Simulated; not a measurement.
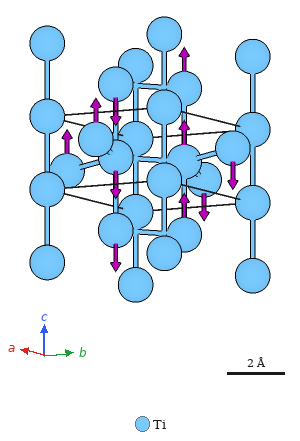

The lowest optical mode of a crystal of Ti relaxed at 22 GPa, space group P6/mmm (No. 191), at the zone centre. The purple arrows give the relative displacements of the atoms. Style: ball-and-stick. Shown: the cell of the calculation, from a free direction.

All numbers below come from DFT PBE, scalar-relativistic, plane waves, PAW. Set-up: plane-wave cutoff 420 eV; k-point mesh 12 × 12 × 14; occupations fermi dirac; smearing width 0.15 eV; target pressure 22 GPa; no spin polarisation.

The frequencies depend somewhat on the k-mesh and the smearing.

Q: Is this crystal at a minimum with respect to the drawn distortion?

A: Yes: this softest mode has a real frequency, and so have all others here. That speaks for this wave vector alone: the rest of the zone isn't judged here. This is the B₁g mode at 135 cm⁻¹, the lowest optical level, silent by symmetry (neither infrared- nor Raman-active). The Ti (1a) atoms stay at rest; all motion is along c; atoms of one kind move against one another, with no net shift of their sublattice.

Run time: the PBE phonon run behind this took 90 s (wall time) on one thread of Intel Xeon 6975P-C (Granite Rapids), with a peak memory of 1.5 GiB. Launch command: `dft run input.yaml --threads 1 --pin off --max-ram 3072MiB --backend cpu --events-out ev --progress --plain --runs-dir out`. The host was shared, and the program was a development build.
